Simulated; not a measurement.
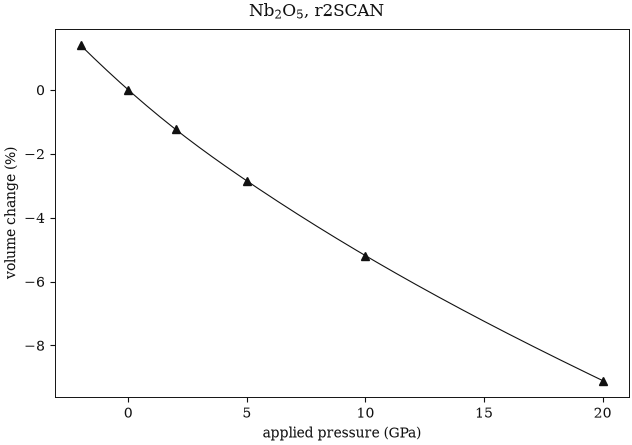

The plot gives the computed volume change against applied pressure for Nb₂O₅, space group C2/m (No. 12).

Starting cell:
```xyz
7
Lattice="6.4475 -1.9119 0.0077 6.4475 1.9119 0.0077 -0.0536 0.0000 3.9824" Properties=species:S:1:pos:R:3 pbc="T T T"
Nb   10.9571    0.0000    3.7307
Nb    1.8843    0.0000    0.2671
O    10.9501    0.0000    1.9561
O     1.8913    0.0000    2.0417
O     0.0000    0.0000    0.0000
O     8.8303    0.0000    0.0265
O     4.0111    0.0000    3.9713
```

How it was computed, with an electronic-structure code: volume, enthalpy and cell of a crystal along a series of hydrostatic pressures at zero temperature, keeping its symmetry; changes are against the given cell; the k mesh follows the cell and the gap; plane waves with PAW datasets, Γ-centred k mesh. Level: r2SCAN, no spin polarisation.

- wave cutoff: 500 eV
- occupations: Gaussian
- k mesh at zero pressure: 6×6×6
- smearing width at zero pressure: 0.02 eV

From this curve and the settings, what does the calculation give for the band gap, change of a and change of c at the same points?

The band gap stays open and runs from 2.777 eV at applied pressure −2 GPa to 2.708 eV at 20 GPa, with its least value, 2.659 eV, at 10 GPa. The change of a falls from 0.29 % at applied pressure −2 GPa to −3.11 % at 20 GPa. The change of c falls from 0.73 % at applied pressure −2 GPa to −3.39 % at 20 GPa.

```tsv
applied pressure (GPa)	band gap (eV)	change of a (%)	change of c (%)
-2	2.777	0.29	0.73
0	2.735	0.00	0.00
2	2.703	-0.30	-0.61
5	2.676	-0.74	-1.32
10	2.659	-1.50	-2.23
20	2.708	-3.11	-3.39
```

Time and hardware: 6 timed runs behind this (inputs of 7 atoms) took 41 to 79 s of wall time each (median 51 s), on 2 threads of Arm Neoverse V2 or virtual AMD Turin (Zen 5). Among them: r2SCAN cell relaxation, 79 s. Launch command: `dft run input.yaml --threads 2 --pin off --max-ram 5120MiB --backend cpu --events-out ev --progress --plain --runs-dir out`. The hosts were shared with other jobs. The program was a development build.
